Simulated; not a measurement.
VIr: single-point calculation

- system: VIr (P4/mmm, 2 atoms in the cell)
- method: DFT PBE, scalar-relativistic, plane waves, PAW, spin-polarised

The structure derives from an entry of the Crystallography Open Database. It belongs to a series of runs on one base structure; here: large parallel starting moments. Figures and captions count atoms from 1; the log counts them from 0 in places.

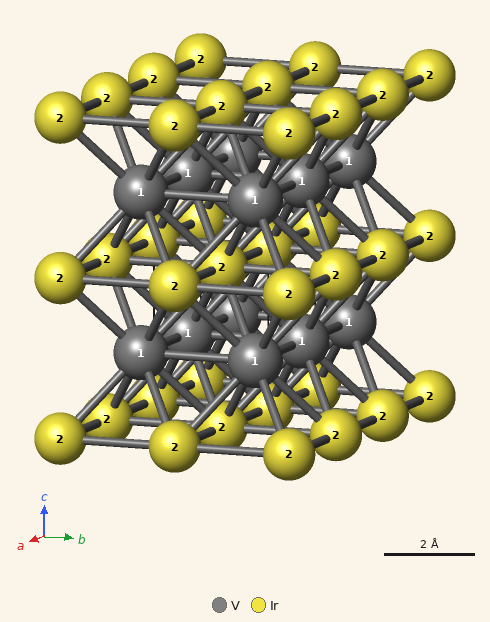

**Figure 1.** The structure as given in the input (ball-and-stick view of the cell of the calculation, repeated 3 × 2 × 2, seen slightly off an axis; atoms are numbered from 1 in the order of the input). An atom can appear more than once, as a periodic image.

**Input**
```yaml
crystal:
  lattice:
    - [2.7697372619, 0.0, 0.0]
    - [0.0, 2.7697372619, 0.0]
    - [0.0, 0.0, 3.651]
  atoms:
    - { symbol: V, position: [0.5, 0.5, 0.5], spin: 3.5 }
    - { symbol: Ir, position: [0.0, 0.0, 0.0] }
basis:
  ecutwfc: 420
kpoints:
  mp_grid: { grid: [16, 16, 12] }
hamiltonian:
  xc: pbe
scf:
  occupations: { method: gaussian, width: 0.1 }
  lower_state_search: "off"
output:
  forces: true
  stress: true
  eigenvalues: true
  populations: true
  write_density: true
  write_potential: true
  elf: true
  volumetric_format: npy
magnetization:
  spin_polarized: true
```

Launch command:
```bash
dft run input.yaml --threads 1 --pin off --max-ram 2560MiB --backend cpu --events-out ev --progress --plain --runs-dir out
```

**Output**
```
Engine: dft, x86_64-unknown-linux-gnu
Pseudopotentials: kind: paw
Pseudopotential: V, paw, valence charge 13, recommended cutoff 420 eV (normal), V.paw
Pseudopotential: Ir, paw, valence charge 17, recommended cutoff 420 eV (normal), Ir.paw
Functional definition: PBE
  parameter kappa = 0.804
  parameter beta = 0.06672455060314922
  exchange = pbe_x(kappa = kappa, mu = beta*pi^2/3)
  correlation = pbe_c(beta = beta)
Crystal: 2 atoms, lattice volume = 28.008 Å³
Basis set: ecut = 420 eV, 545 PW (Γ), exchange–correlation on 40×40×50 points (8 copies of the dense FFT grid, shifted against one another)
Bands: 21, of which v1, the nominal top of the filled ones, is band 15 counted from 1 (14 counted from 0)
Symmetry: 16 space group operations
Space group: P4/mmm (ITA 123), of the structure as read, at distance tolerance 3.0e-5 Å
Magnetic group: BNS 123.339 (UNI 999), of the structure as read, at distance tolerance 3.0e-5 Å
k-points: 315 of 3072
Non-local potential: V, projectors of the file, l = 0: 3, l = 1: 2, l = 2: 3, l = 3: 1
Non-local potential: Ir, projectors of the file, l = 0: 3, l = 1: 2, l = 2: 2, l = 3: 1
PAW form: soft (Blöchl's): semilocal exchange-correlation on the pseudo side does not see the compensation charge
PAW one-centre angular grid: V, 590 points (default); XC on 64 Gauss nodes
PAW one-centre angular grid: Ir, 590 points (default); XC on 64 Gauss nodes
Initial density: superposition of atomic densities (chi_scale 0.1, normalization cell)
Starting moments: Σ|m| = 3.5 μB on 1 of 2 sites
Initial wavefunctions: pseudopotential atomic-orbital guess
Functional: x = pbe(κ = 0.804, μ = 0.2195149727645171), c = pbe(β = 0.06672455060314922)
iter 1 solved again at ethr=2.97e-3 eV; its pass at ethr=3.10e-3 eV (dr2=8.90e-1 eV) is discarded
SCF iter   1: F=—  HF=-14847.854813 eV  |F-HF|=—  |Δ(HF+E_count)|=         —  Δρ=1.38e-1 (↑1.38e-1 ↓9.75e-2)  dr2=8.91e-1  dr2_m=3.44e0  M=1.560 μB ∫|m|=1.978 μB  β_m=0.30  ethr=2.97e-3  ⟨swp⟩=1.0  Hψ=66726  notcnv=0
preconditioner: auto → none  [metal: Δε(μ)=0.002 eV  Ē_g=7.311 eV  σ=0.100 eV  W_gap=0.01  n_scr=6 (ndim 8)  ℏωp=26.3 eV  f_vac=0.000  D(μ)=1.75/eV (n_scr^D=18)  sad-step TF]
SCF iter   2: F=—  HF=-14848.117764 eV  |F-HF|=—  |Δ(HF+E_count)|=   2.63e-1  Δρ=9.42e-2 (↑9.42e-2 ↓7.74e-2)  dr2=3.67e-1  dr2_m=1.81e0  M=1.495 μB ∫|m|=1.903 μB  β_m=0.30  ethr=2.97e-3  ⟨swp⟩=2.1  Hψ=17662  notcnv=0
SCF iter   3: F=—  HF=-14848.298783 eV  |F-HF|=—  |Δ(HF+E_count)|=   1.81e-1  Δρ=8.10e-2 (↑8.10e-2 ↓5.63e-2)  dr2=6.07e-1  dr2_m=1.17e0  M=1.384 μB ∫|m|=1.718 μB  β_m=0.30  ethr=1.22e-3  ⟨swp⟩=2.5  Hψ=23847  notcnv=0  defer=56
SCF iter   4: F=—  HF=-14848.379592 eV  |F-HF|=—  |Δ(HF+E_count)|=   8.08e-2  Δρ=5.15e-2 (↑4.69e-2 ↓5.15e-2)  dr2=9.13e-3  dr2_m=6.17e-1  M=1.310 μB ∫|m|=1.672 μB  β_m=0.30  ethr=1.22e-3  ⟨swp⟩=2.0  Hψ=20718  notcnv=0  defer=545
SCF iter   5: F=—  HF=-14848.468223 eV  |F-HF|=—  |Δ(HF+E_count)|=   8.86e-2  Δρ=4.51e-2 (↑4.51e-2 ↓4.05e-2)  dr2=7.59e-3  dr2_m=4.69e-1  M=1.168 μB ∫|m|=1.505 μB  β_m=0.30  ethr=3.04e-5  ⟨swp⟩=2.0  Hψ=23026  notcnv=0  defer=552
SCF iter   6: F=—  HF=-14848.528227 eV  |F-HF|=—  |Δ(HF+E_count)|=   6.00e-2  Δρ=3.55e-2 (↑3.55e-2 ↓3.51e-2)  dr2=5.46e-4  dr2_m=3.20e-1  M=1.071 μB ∫|m|=1.392 μB  β_m=0.30  ethr=2.53e-5  ⟨swp⟩=1.5  Hψ=18587  notcnv=0  defer=553
SCF iter   7: F=—  HF=-14848.571591 eV  |F-HF|=—  |Δ(HF+E_count)|=   4.34e-2  Δρ=3.02e-2 (↑2.93e-2 ↓3.02e-2)  dr2=3.67e-4  dr2_m=2.27e-1  M=0.984 μB ∫|m|=1.284 μB  β_m=0.30  ethr=1.82e-6  ⟨swp⟩=2.1  Hψ=22921  notcnv=0  defer=553
SCF iter   8: F=—  HF=-14848.603070 eV  |F-HF|=—  |Δ(HF+E_count)|=   3.15e-2  Δρ=2.70e-2 (↑2.70e-2 ↓2.51e-2)  dr2=1.25e-3  dr2_m=1.74e-1  M=0.900 μB ∫|m|=1.176 μB  β_m=0.30  ethr=1.22e-6  ⟨swp⟩=2.1  Hψ=19594  notcnv=0  defer=553
SCF iter   9: F=—  HF=-14848.626930 eV  |F-HF|=—  |Δ(HF+E_count)|=   2.39e-2  Δρ=2.24e-2 (↑2.24e-2 ↓2.21e-2)  dr2=1.39e-4  dr2_m=1.27e-1  M=0.833 μB ∫|m|=1.088 μB  β_m=0.30  ethr=1.22e-6  ⟨swp⟩=2.1  Hψ=19663  notcnv=0  defer=553
SCF iter  10: F=—  HF=-14848.645478 eV  |F-HF|=—  |Δ(HF+E_count)|=   1.85e-2  Δρ=2.07e-2 (↑2.07e-2 ↓1.82e-2)  dr2=2.27e-3  dr2_m=9.70e-2  M=0.775 μB ∫|m|=1.004 μB  β_m=0.30  ethr=4.62e-7  ⟨swp⟩=2.2  Hψ=22120  notcnv=0  defer=552
SCF iter  11: F=—  HF=-14848.659247 eV  |F-HF|=—  |Δ(HF+E_count)|=   1.38e-2  Δρ=1.74e-2 (↑1.74e-2 ↓1.59e-2)  dr2=8.54e-4  dr2_m=7.13e-2  M=0.728 μB ∫|m|=0.936 μB  β_m=0.30  ethr=4.62e-7  ⟨swp⟩=2.1  Hψ=20026  notcnv=0  defer=551
Mixer restart at iter 11: flushing history
spin-set hold released at iteration 11 (site moments contracting): the magnetisation degrees of freedom join the quasi-Newton model from the next iteration; the mixer history was flushed
SCF iter  12: F=—  HF=-14848.669927 eV  |F-HF|=—  |Δ(HF+E_count)|=   1.07e-2  Δρ=1.51e-2 (↑1.36e-2 ↓1.51e-2)  dr2=2.52e-3  dr2_m=5.28e-2  M=0.684 μB ∫|m|=0.876 μB  β_m=0.54  ethr=4.62e-7  ⟨swp⟩=2.1  Hψ=22288  notcnv=0  defer=549
SCF iter  13: F=—  HF=-14848.807169 eV  |F-HF|=—  |Δ(HF+E_count)|=   1.37e-1  Δρ=3.40e-2 (↑3.40e-2 ↓1.59e-2)  dr2=1.12e0  dr2_m=2.67e-2  M=0.530 μB ∫|m|=0.625 μB  β_m=0.10  ethr=4.62e-7  ⟨swp⟩=3.9  Hψ=33250  notcnv=0  defer=546  recentre
SCF iter  14: F=—  HF=-14848.684948 eV  |F-HF|=—  |Δ(HF+E_count)|=   1.22e-1  Δρ=1.13e-2 (↑1.13e-2 ↓1.12e-2)  dr2=2.13e-4  dr2_m=3.23e-2  M=0.604 μB ∫|m|=0.760 μB  β_m=0.24  ethr=4.62e-7  ⟨swp⟩=3.2  Hψ=34962  notcnv=0  defer=648
SCF iter  15: F=—  HF=-14848.712149 eV  |F-HF|=—  |Δ(HF+E_count)|=   2.72e-2  Δρ=5.93e-3 (↑5.12e-3 ↓5.93e-3)  dr2=7.24e-4  dr2_m=7.62e-3  M=0.340 μB ∫|m|=0.424 μB  β_m=0.50  ethr=4.62e-7  ⟨swp⟩=2.9  Hψ=27278  notcnv=0  defer=643
SCF iter  16: F=—  HF=-14848.720331 eV  |F-HF|=—  |Δ(HF+E_count)|=   8.18e-3  Δρ=3.92e-3 (↑3.39e-3 ↓3.92e-3)  dr2=1.19e-4  dr2_m=3.39e-3  M=0.223 μB ∫|m|=0.274 μB  β_m=0.75  ethr=4.62e-7  ⟨swp⟩=2.6  Hψ=22576  notcnv=0  defer=643
SCF iter  17: F=—  HF=-14848.728227 eV  |F-HF|=—  |Δ(HF+E_count)|=   7.90e-3  Δρ=1.40e-3 (↑1.40e-3 ↓1.03e-3)  dr2=3.64e-4  dr2_m=2.86e-4  M=0.053 μB ∫|m|=0.056 μB  β_m=0.87  ethr=3.98e-7  ⟨swp⟩=2.8  Hψ=25951  notcnv=0  defer=673
SCF iter  18: F=—  HF=-14848.729169 eV  |F-HF|=—  |Δ(HF+E_count)|=   9.41e-4  Δρ=6.20e-4 (↑6.20e-4 ↓5.85e-4)  dr2=1.72e-4  dr2_m=3.26e-5  M=0.016 μB ∫|m|=0.016 μB  β_m=0.79  ethr=3.98e-7  ⟨swp⟩=2.1  Hψ=23848  notcnv=0  defer=681
SCF iter  19: F=—  HF=-14848.729163 eV  |F-HF|=—  |Δ(HF+E_count)|=   5.99e-6  Δρ=2.56e-4 (↑2.56e-4 ↓1.82e-4)  dr2=4.02e-6  dr2_m=1.13e-5  M=0.008 μB ∫|m|=0.008 μB  β_m=0.89  ethr=3.98e-7  ⟨swp⟩=2.0  Hψ=21132  notcnv=0  defer=681
SCF iter  20: F=—  HF=-14848.729186 eV  |F-HF|=—  |Δ(HF+E_count)|=   2.27e-5  Δρ=9.21e-5 (↑9.21e-5 ↓5.01e-5)  dr2=3.03e-6  dr2_m=1.01e-6  M=-0.001 μB ∫|m|=0.003 μB  β_m=0.91  ethr=1.34e-8  ⟨swp⟩=2.0  Hψ=21635  notcnv=0  defer=687
SCF iter  21: F=—  HF=-14848.729187 eV  |F-HF|=—  |Δ(HF+E_count)|=   1.18e-6  Δρ=4.55e-5 (↑3.70e-5 ↓4.55e-5)  dr2=2.66e-6  dr2_m=6.26e-8  M=0.000 μB ∫|m|=0.000 μB  β_m=0.78  ethr=1.01e-8  ⟨swp⟩=2.1  Hψ=17439  notcnv=0  defer=687
SCF iter  22: F=—  HF=-14848.729187 eV  |F-HF|=—  |Δ(HF+E_count)|=   1.10e-7  Δρ=3.03e-5 (↑3.03e-5 ↓2.37e-5)  dr2=1.02e-6  dr2_m=1.14e-8  M=-0.000 μB ∫|m|=0.000 μB  β_m=0.62  ethr=8.85e-9  ⟨swp⟩=1.5  Hψ=13025  notcnv=0  defer=687
SCF iter  23: F=—  HF=-14848.729186 eV  |F-HF|=—  |Δ(HF+E_count)|=   9.73e-8  Δρ=1.41e-5 (↑1.41e-5 ↓9.50e-6)  dr2=1.95e-7  dr2_m=4.16e-9  M=-0.000 μB ∫|m|=0.000 μB  β_m=0.80  ethr=3.41e-9  ⟨swp⟩=1.0  Hψ=12536  notcnv=0  defer=687
iter 24 did not close the SCF: its close was put off for a magnetic moment that had not settled (scf_convergence_deferred on its scf_iter line)
SCF iter  24: F=-14848.729186 eV  HF=-14848.729186 eV  |F-HF|=1.62e-8  |Δ(HF+E_count)|=   1.98e-8  Δρ=5.16e-6 (↑4.14e-6 ↓5.16e-6)  dr2=1.81e-8  dr2_m=8.71e-10  M=0.000 μB ∫|m|=0.000 μB  β_m=0.69  ethr=3.33e-10  ⟨swp⟩=10.5  Hψ=67969  notcnv=0
iter 25 did not close the SCF: its close was put off for a magnetic moment that had not settled (scf_convergence_deferred on its scf_iter line)
SCF iter  25: F=-14848.729186 eV  HF=-14848.729186 eV  |F-HF|=1.01e-9  |Δ(HF+E_count)|=   3.26e-9  Δρ=1.25e-6 (↑1.21e-6 ↓1.25e-6)  dr2=1.17e-9  dr2_m=1.11e-10  M=0.000 μB ∫|m|=0.000 μB  β_m=0.82  ethr=6.03e-11  ⟨swp⟩=4.5  Hψ=61438  notcnv=0
SCF iter  26: F=-14848.729186 eV  HF=-14848.729186 eV  |F-HF|=5.46e-12  |Δ(HF+E_count)|=  1.06e-10  Δρ=2.14e-7 (↑1.51e-7 ↓2.14e-7)  dr2=1.27e-11  dr2_m=5.21e-12  M=0.000 μB ∫|m|=0.000 μB  ethr=3.91e-12  ⟨swp⟩=3.8  Hψ=53044  notcnv=0
WARN: the starting moments were not kept: the SCF closed with an absolute magnetisation of 3.0e-6 μB, where they sum to 3.5 μB in size (1 site). That is at most 0.1 of that sum. Measured as dr2_m measures the in/out step, that magnetisation stands 3.1e-12 eV from none, at or under the dr2_threshold of 1.0e-7 eV: it is no larger than a step whose dr2_m would equal this threshold. The system may hold no moment; this SCF shows only that its start led to no more than that. To try another start: raise the starting moments (crystal.atoms[].spin, magnetization.per_species, magnetization.initial_magnetization, or on a non-collinear deck that types none of these the spinor_matrix: blocks that start its atoms; where the total moment is fixed, keep their sum and leave initial_magnetization as it is; typed ones take the place of any that the run laid by itself, positive ones on a crystal's lanthanoids without a Hubbard term where scf.initial_density.shell_occupations: [] is typed) or, if the notice of its spin-set hold's release reads "site moments contracting" or "site moments show no strong build", lengthen the hold (scf.mixing.spin_hold: { on: { confirm: 4 } }). Each may lead to a state that holds a moment. A second SCF, from the converged charge density, with the starting moments and any scf.initial_density.shell_occupations laid on it anew, would have followed, and was not run: the deck does not ask for one (magnetization.retry_lost_moments is false, the default). To let it run, set magnetization.retry_lost_moments: true and run the deck again, where that key's refused combinations let it; where memory then withholds it, that run's warning says so.
SCF 1 converged in 26 iterations: F = -14848.729186 eV  dr2 = 1.27e-11
  greatest PAW one-centre occupation: 1.000 electrons in one spin orbital (limit 2), on the Ir atom at site 1 (counted from 0), in its partial waves of l = 0
```

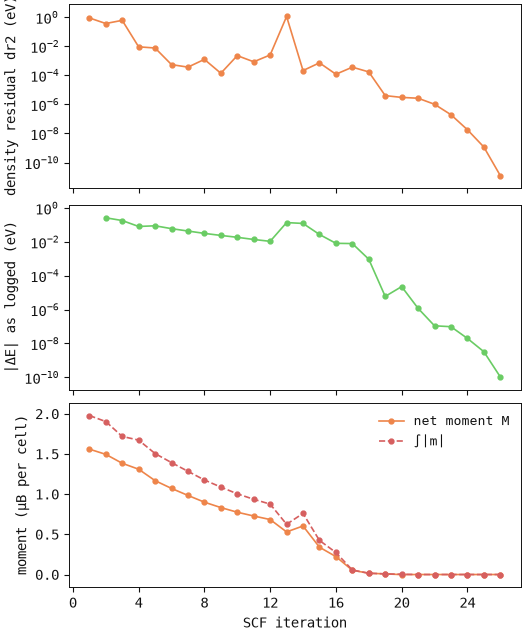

**Figure 2.** Convergence of the self-consistent field: density residual dr2, size of the energy change and magnetic moment against the SCF iteration. The residual falls unevenly and jumps up by a factor of two or more 6 times on the way down. The net moment goes from 1.6 to 0.0 μB per cell, and ∫|m| falls to zero.

```
SCF converged after 26 iterations
Magnetization: 0.0000 μB (15.0000 up, 15.0000 down)
Absolute magnetization: 0.0000 μB (∫|ρ↑−ρ↓|, with the PAW one-centre terms)
Spin contamination: 0.0000 ħ² per cell (⟨S²⟩ above its minimum at these occupations)
Per-site moments (μB) at R_I (Å): [(1.4577291481880702e-6, 1.1044045236911577), (1.0494926946593786e-6, 1.1044045236911577)]
Free energy (F): -14848.729186 eV
Harris-Foulkes:  -14848.729186 eV  (|F-HF|=5.46e-12)
Internal energy: -14848.719499 eV  (E = F + TS)
E sigma→0 (E₀):  -14848.724343 eV
Entropy (-TS):   -0.009687 eV (-4.844 meV/atom)
Fermi energy:    20.868850 eV
--- Per-component energies (eV) ---
  E_band       = -253.411576
  E_kinetic    = 957.470451
  E_local      = -2017.850719  (includes V_loc(G=0)·N_el)
  E_nonlocal   = 25.703455
  E_hartree    = 837.500759
  E_xc         = -398.650581
  E_vxc        = -465.775383  (∫ρ·V_xc dr)
  E_paw        = -10335.084459  (= ΣΔE_a)
  E_vpaw       = -427.961094  (= ΣTr[D̂ρ^β])
  E_aug_tail   = 0.000305  (compensation charges beyond the density's cutoff)
  E_ewald      = -3917.808710
  E_smearing   = -0.009687  (= −TS)
  E_closure    = 0.000000  (closes the sum)
  Σ components = -14848.729186   (vs F -14848.729186, Δ=0.00e0)
--- Forces (eV/Å), atoms counted from 1 ---
  atom   1  V      0.00000000    -0.00000000    -0.00000000
  atom   2  Ir    -0.00000000     0.00000000     0.00000000
  max |Σ_I F_I| component: 8.03e-29 eV/Å
--- Stress (GPa, compression-positive) ---
       -2.903091      -0.000000       0.000000
       -0.000000      -2.903091      -0.000000
        0.000000      -0.000000      -0.689072
  P = ⅓ Tr σ = -2.1651 GPa (-21.651 kbar)
--- Band table (eV; the first three rows and the last of 630) ---
  k-point 0 ↑: bands = ["-71.2826", "-43.4994", "-28.1675", "-28.0005", "-28.0005", "-17.3795", "-17.1071", "-17.1071", "11.9177", "15.1169", "15.3154", "18.7783", "18.7783", "20.3517", "20.6412", "22.0604", "23.2651", "23.6117", "23.6117", "24.6752", "32.8372"]
  k-point 1 ↑: bands = ["-71.2826", "-43.4994", "-28.1676", "-28.0004", "-28.0004", "-17.3827", "-17.1075", "-17.1075", "12.0120", "15.1746", "15.3477", "18.8143", "18.8143", "20.2820", "20.6630", "21.9931", "23.2345", "23.4783", "23.4783", "24.2920", "33.0782"]
  k-point 2 ↑: bands = ["-71.2826", "-43.4996", "-28.1677", "-28.0000", "-28.0000", "-17.3911", "-17.1084", "-17.1084", "12.2846", "15.3409", "15.4399", "18.9199", "18.9199", "20.0892", "20.7252", "21.7759", "23.1242", "23.1242", "23.1484", "23.3732", "33.7508"]
  k-point 314 ↓: bands = ["-71.2490", "-43.4192", "-28.3040", "-28.3040", "-28.1055", "-17.4144", "-17.4144", "-17.3461", "15.5735", "16.8253", "16.8253", "18.3892", "19.2946", "19.2946", "20.0989", "22.1084", "22.6496", "23.6277", "29.4386", "29.5140", "29.5140"]
--- Löwdin populations: 2 sites ---
  site symbol       q [e]    m [muB]
     0      V     12.7559     0.0000
     1     Ir     16.8885     0.0000
  spilling = 0.011852 (of n_electrons = 30.000000)
```

**File populations.tsv**
```
# site	symbol	l	j	q_up	q_dn
# orbitals = lowdin
# n_electrons = 30.000000
# spilling = 0.011852
0	V	0_3S	-	0.994592	0.994592
0	V	0_4S	-	0.427317	0.427317
0	V	1_3P	-	2.997303	2.997303
0	V	2_3D	-	1.958744	1.958742
1	Ir	0_5S	-	0.990980	0.990980
1	Ir	0_6S	-	0.500005	0.500005
1	Ir	1_5P	-	2.996167	2.996167
1	Ir	2_5D	-	3.957118	3.957117
```

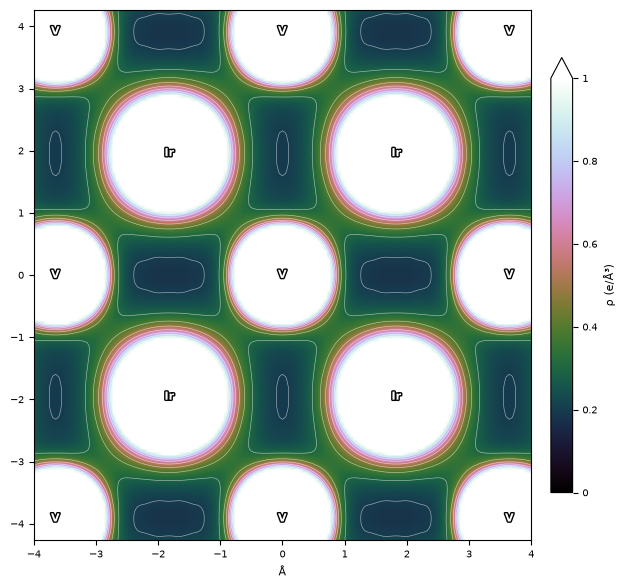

**Figure 3.** Valence pseudo-density on the (11̄0) plane of the conventional cell. Atoms in the plane: V and Ir. V–Ir (2.68 Å): the density is about 0.38 e/Å³ at the midpoint. Away from the nuclei the density in this plane falls to 0.18 e/Å³ at its lowest. Core electrons are frozen (PAW), so the fields are smoothed inside the atomic spheres.

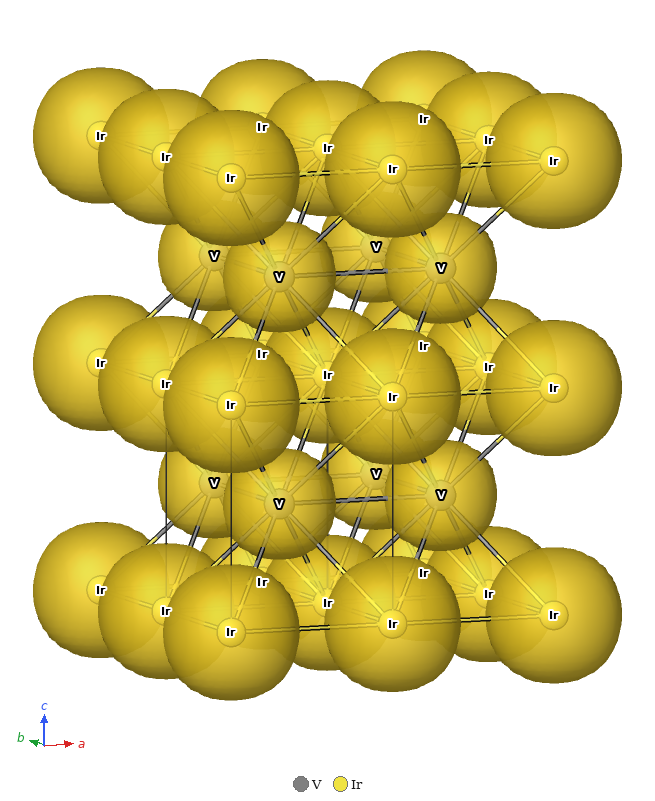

**Figure 4.** Isosurface of the valence pseudo-density at 0.6 e/Å³ (yellow), seen slightly off an axis. Sticks mark near contacts. The outline is the cell set on symmetry axes. At this value the density breaks into separate islands; it holds about 80 % of the electrons treated as valence (semicore included). It is pinched off along the V–Ir (2.68 Å), V–V (2.77 Å) and Ir–Ir (2.77 Å) contacts. On the grid the lowest density along these lines, outside the cores, is 0.34 e/Å³ (V–Ir, 2.68 Å), 0.24 e/Å³ (V–V, 2.77 Å) and 0.42 e/Å³ (Ir–Ir, 2.77 Å).

**Key numbers**

- outcome: converged
- space group (tolerance 0.01 Å): P4/mmm (123)
- electrons treated: 30
- free energy: −14848.7292 eV
- Fermi energy: 20.869 eV
- gap on the k-point mesh: none (metallic)
- net moment of the cell: 0.00 μB
- integrated absolute moment: 0.00 μB
- pressure: −2.17 GPa
- largest force (length of the vector): under 0.001 eV/Å
- hardware: 1 thread of AMD EPYC (Zen 3), 24 GiB of memory available, shared host
- wall time: 45 s
- peak memory: 0.58 GiB

**Notes**

The program warns: some starting moments were not kept. Spin–orbit coupling is left out, which matters for Ir.
